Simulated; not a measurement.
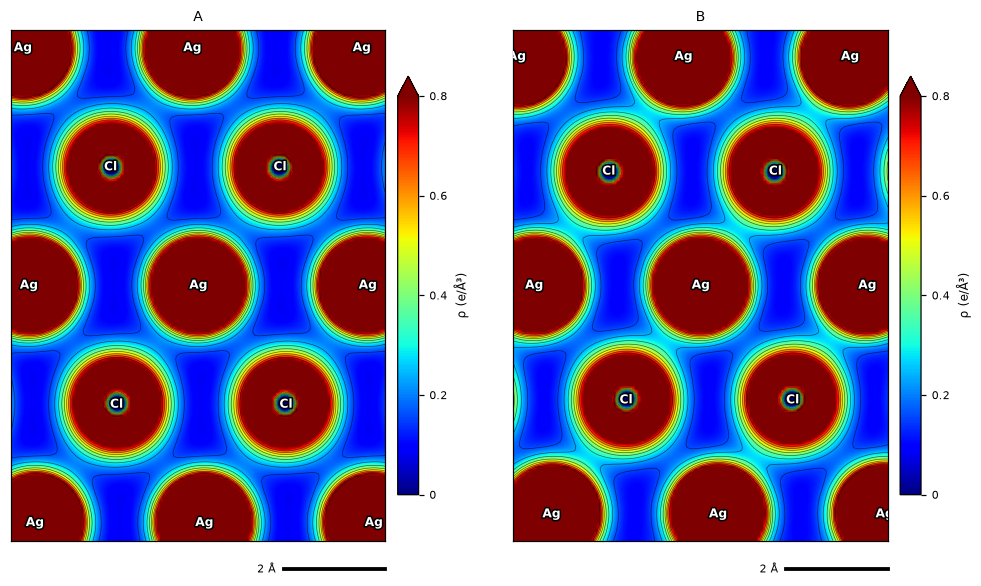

AgCl. The valence charge density (pseudo) of two cells that differ in size and shape, on the (101̄) plane of each (indices in the axes of the calculation cell), at one length scale and on one colour scale; one has 17.5 and the other 18.5 Å³ an atom.

The calculation used DFT PBEsol, scalar-relativistic, plane waves, PAW.

In a PAW calculation such maps are meaningful between the atoms, not at the nuclei.

The larger cell:

```yaml
crystal:
  lattice:
    - [3.33142, -0.02958, -0.02958]
    - [-0.02958, 3.33142, -0.02958]
    - [-0.02958, -0.02958, 3.33142]
  atoms:
    - { symbol: Ag, position: [0.00000, 0.00000, 0.00000] }
    - { symbol: Cl, position: [0.50000, 0.50000, 0.50000] }
```

The smaller cell: a = 3.275 Å, b = 3.275 Å, c = 3.275 Å, α = 92.98°, β = 92.98°, γ = 92.98°.

Which is the denser cell? Describe the effect of the change.

Panel B is the smaller cell, by 5 % in volume. From the larger cell to the smaller, the shortest Ag–Cl contact goes from 2.83 to 2.69 Å, and the density at its midpoint from 0.21 to 0.27 e/Å³; the pressure goes from 0.0 to 4.4 GPa; the Kohn–Sham gap goes from 0.39 eV to 0.33 eV.

Of two timed runs behind this (PBEsol single point; inputs of 2 atoms), the shorter took 7.7 s of wall time and the longer 8.2 s, on one thread of Arm Neoverse V1. Launch command: `dft run input.yaml --threads 1 --pin off --max-ram 2048MiB --backend cpu --events-out ev --progress --plain --runs-dir out`. The hosts were shared with other jobs. The program was a development build.
